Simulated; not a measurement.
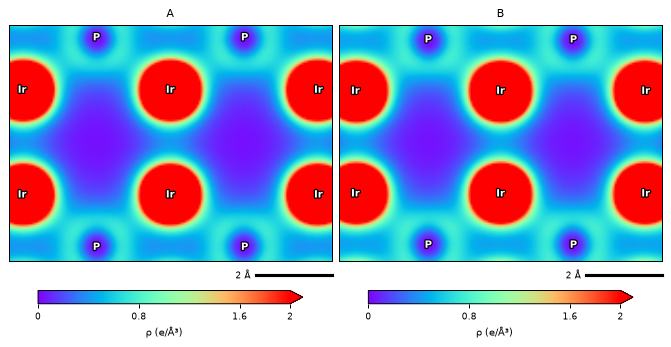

PIr2. The valence electron density of two cells that differ in size, on the (101̄) plane of each (indices in the axes of the calculation cell), at one length scale and on one colour scale: A has 14.1 Å³ an atom and B 13.3.

Space group Fm-3m; computed without spin polarisation.

The calculation used DFT PBEsol, scalar-relativistic, plane waves, PAW.

The larger cell:

```cif
data_structure
_symmetry_space_group_name_H-M 'P 1'
_symmetry_Int_Tables_number 1
_cell_length_a 3.9122
_cell_length_b 3.9122
_cell_length_c 3.9122
_cell_angle_alpha 60.000
_cell_angle_beta 60.000
_cell_angle_gamma 60.000
_cell_volume 42.34
loop_
_atom_site_label
_atom_site_type_symbol
_atom_site_fract_x
_atom_site_fract_y
_atom_site_fract_z
_atom_site_occupancy
P1 P 0.00000 0.00000 0.00000 1
Ir1 Ir 0.25000 0.25000 0.25000 1
Ir2 Ir 0.75000 0.75000 0.75000 1
```

The smaller cell: a = 3.832 Å, b = 3.832 Å, c = 3.832 Å, α = 60.00°, β = 60.00°, γ = 60.00°.

Q: What does the compression do to the bonding and the properties?

A: From the larger cell to the smaller, P–Ir goes from 2.40 to 2.35 Å, and the density at its midpoint from 0.67 to 0.74 e/Å³; the pressure goes from 0.0 to 22 GPa.

Of two timed runs behind this (PBEsol single point; inputs of 3 atoms), the shorter needed 6.6 s of wall time and the longer 38 s, on one thread of Arm Neoverse V2. Launch command: `dft run input.yaml --threads 1 --pin off --max-ram 2560MiB --backend cpu --events-out ev --progress --plain --runs-dir out`. The hosts were shared, so the times are rough. The program was a development build.
